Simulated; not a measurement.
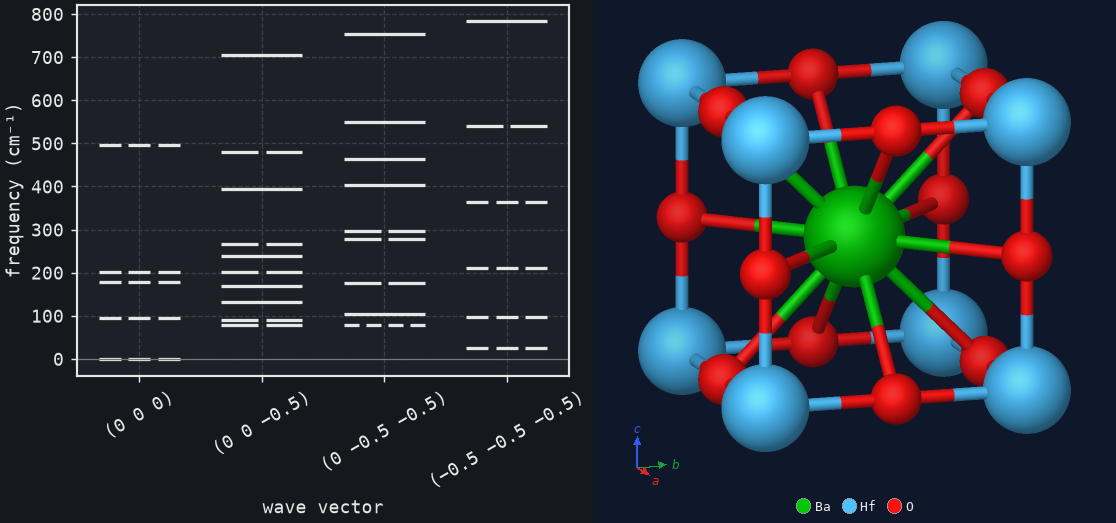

Plotted: phonon frequencies at several wave vectors (in fractions of the reciprocal vectors of the given cell) for BaHfO₃, space group Pm-3m (No. 221). Imaginary frequencies are drawn as negative. The cell is drawn beside the plot.

Structure:
```xyz
5
Lattice="4.2061 0.0000 0.0000 0.0000 4.2061 0.0000 0.0000 0.0000 4.2061" Properties=species:S:1:pos:R:3 pbc="T T T"
Ba    2.1031    2.1031    2.1031
Hf    0.0000    0.0000    0.0000
O     0.0000    2.1031    0.0000
O     2.1031    0.0000    0.0000
O     0.0000    0.0000    2.1031
```

Calculation: harmonic phonon frequencies at the irreducible points of a q mesh with atoms at rest in the given cell, q in fractions of the reciprocal cell vectors, no long-range term at q = 0, imaginary frequencies are negative, the first points where there are many; plane waves with PAW datasets. Level: PBE, no spin polarisation.

wave cutoff 420 eV; k mesh 6×6×6; occupations fixed; pressure 0 GPa; phonon method linear response; q mesh 2×2×2.

What do the frequencies say about stability?

Answer. No frequency is imaginary, so the structure is stable to these displacements at the wave vectors computed.

Where does the highest mode lie?

Answer. The highest mode among the wave vectors computed lies at 782.8 cm⁻¹, at (−0.5 −0.5 −0.5) (at the zone centre itself the field of polar modes is left out).

The computed values:

```tsv
at	frequency (cm⁻¹)
(0 0 0)	0.0
(0 0 0)	0.0
(0 0 0)	0.0
(0 0 0)	94.8
(0 0 0)	94.8
(0 0 0)	94.8
(0 0 0)	178.9
(0 0 0)	178.9
(0 0 0)	178.9
(0 0 0)	202.4
(0 0 0)	202.4
(0 0 0)	202.4
(0 0 0)	495.2
(0 0 0)	495.2
(0 0 0)	495.2
(0 0 -0.5)	78.2
(0 0 -0.5)	78.2
(0 0 -0.5)	90.8
(0 0 -0.5)	90.8
(0 0 -0.5)	131.3
(0 0 -0.5)	168.3
(0 0 -0.5)	200.9
(0 0 -0.5)	200.9
(0 0 -0.5)	238.2
(0 0 -0.5)	266.3
(0 0 -0.5)	266.3
(0 0 -0.5)	393.8
(0 0 -0.5)	480.7
(0 0 -0.5)	480.7
(0 0 -0.5)	705.7
(0 -0.5 -0.5)	78.1
(0 -0.5 -0.5)	78.3
(0 -0.5 -0.5)	78.3
(0 -0.5 -0.5)	82.1
(0 -0.5 -0.5)	104.9
(0 -0.5 -0.5)	176.8
(0 -0.5 -0.5)	176.8
(0 -0.5 -0.5)	277.4
(0 -0.5 -0.5)	277.4
(0 -0.5 -0.5)	296.4
(0 -0.5 -0.5)	296.4
(0 -0.5 -0.5)	403.9
(0 -0.5 -0.5)	462.9
(0 -0.5 -0.5)	549.2
(0 -0.5 -0.5)	753.4
(-0.5 -0.5 -0.5)	25.5
(-0.5 -0.5 -0.5)	25.5
(-0.5 -0.5 -0.5)	25.5
(-0.5 -0.5 -0.5)	96.8
(-0.5 -0.5 -0.5)	96.8
(-0.5 -0.5 -0.5)	96.8
(-0.5 -0.5 -0.5)	212.0
(-0.5 -0.5 -0.5)	212.0
(-0.5 -0.5 -0.5)	212.0
(-0.5 -0.5 -0.5)	365.1
(-0.5 -0.5 -0.5)	365.1
(-0.5 -0.5 -0.5)	365.1
(-0.5 -0.5 -0.5)	539.6
(-0.5 -0.5 -0.5)	539.6
(-0.5 -0.5 -0.5)	782.8
```

Time and hardware: the PBE phonon run behind this took 9.4 min of wall time on one thread of Arm Neoverse V1, with a peak memory of 1.2 GiB. The command was `dft run input.yaml --threads 1 --pin off --max-ram 2560MiB --backend cpu --events-out ev --progress --plain --runs-dir out`. The host was shared with other jobs. The program was a development build.
